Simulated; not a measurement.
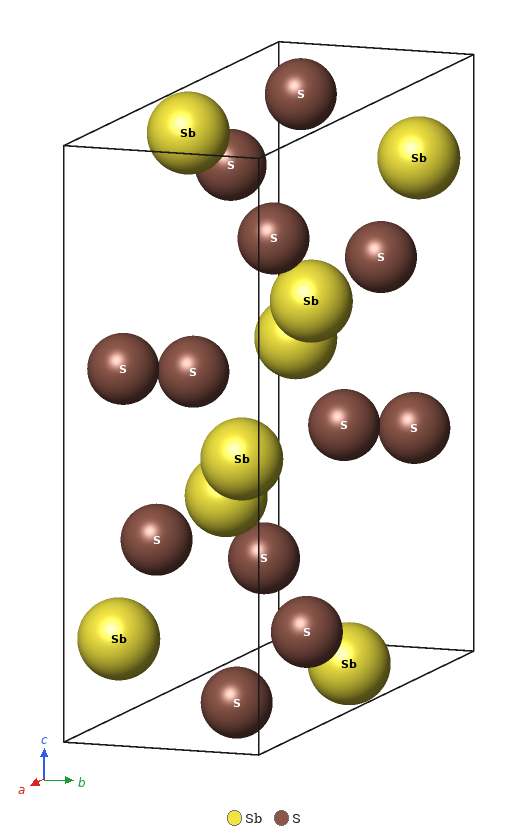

An orthographic spheres-only view of the structure, slightly off an axis. The conventional unit cell is drawn as a box.

Sb₂S₃, space group Pnma (No. 62), a = 11.474 Å, b = 3.842 Å, c = 11.206 Å, α = 90.00°, β = 90.00°, γ = 90.00°. Its origin is a structure listed in the Materials Project. Earlier steps of the study may have refined or changed the cell and positions. A calculation with the program used it as input.

This one geometry was computed with an electronic-structure code (DFT, plane waves, PAW) at five levels of theory: PBE, PBE0, r2SCAN, HSE06 and PBE with spin-orbit coupling.

Which level gives the highest pressure at this volume, and what does that say about its equilibrium volume?

Answer. Highest: PBE (2.1 GPa) and PBE with spin-orbit coupling (2.2 GPa), which points to the largest equilibrium volume. Lowest, with the smallest volume: PBE0 (-0.2 GPa) and HSE06 (-0.1 GPa). Levels within 0.5 GPa of each other can't be told apart.

How does the band gap change with the level of theory?

Answer. PBE with spin-orbit coupling: a gap of 1.26 eV, indirect; PBE: a gap of 1.31 eV, indirect; r2SCAN: a gap of 1.50 eV, indirect; HSE06: a gap of 1.82 eV, indirect; PBE0: a gap of 2.44 eV, indirect.

Collect the results in a table.

Answer.
| level | cutoff (eV) | k-mesh of the run's cell | gap (eV) | pressure (GPa) |
| --- | --- | --- | --- | --- |
| PBE | 420 | 2×6×2 | 1.31 | 2.1 |
| PBE0 | 420 | 2×4×2 | 2.44 | -0.2 |
| r2SCAN | 500 | 2×6×2 | 1.50 | 0.8 |
| HSE06 | 420 | 2×4×2 | 1.82 | -0.1 |
| PBE with spin-orbit coupling | 420 | 2×6×2 | 1.26 | 2.2 |

Gaps are taken on the k-mesh or band path of each run.

Cost: 5 timed runs behind this (inputs of 20 atoms) took 17 s to 4.2 min of wall time each (median 20 s), on one NVIDIA H100 GPU, with 4 threads of AMD EPYC 7R13 (Zen 3). Of these: r2SCAN single point, 17 s; PBE band structure, 19 s; HSE06 single point, 3.5 min; PBE0 single point, 4.2 min. This isn't a like-for-like benchmark. The hosts were shared with other jobs. The program was a development build.
